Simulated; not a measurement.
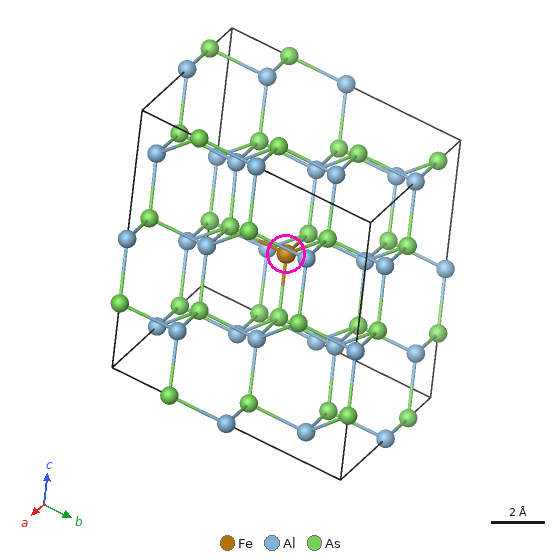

Structure drawing (ball-and-stick), viewed slightly off an axis. Thin lines show the supercell, with boundary atoms drawn in all their periodic places. The host is AlAs, in a cell of 32 sites, and the cell carries a charge of -1. A ring marks the defect's site.

What defect is present?

Iron on an aluminium site (a substitutional impurity). It is bonded to four As in a tetrahedral arrangement at about 2.4 Å.

Setup: DFT PBE, scalar-relativistic, plane waves, PAW; a kinetic-energy cutoff of 420 eV, 2×2×2 k-points, Gaussian smearing of 0.01 eV, collinear spins.

Does the defect leave unpaired spin?

Yes, a net moment of 4.0 μB per cell in this solution.

The atoms were relaxed in the host's cell with DFT PBE, scalar-relativistic, plane waves, PAW.

A run of the PBE relaxation behind this (32 atoms in its input) took 51 s of wall time on 4 threads of AMD EPYC 9R14 (Zen 4), with a peak memory of 2.9 GiB. The machine was shared, and the program was a development build.
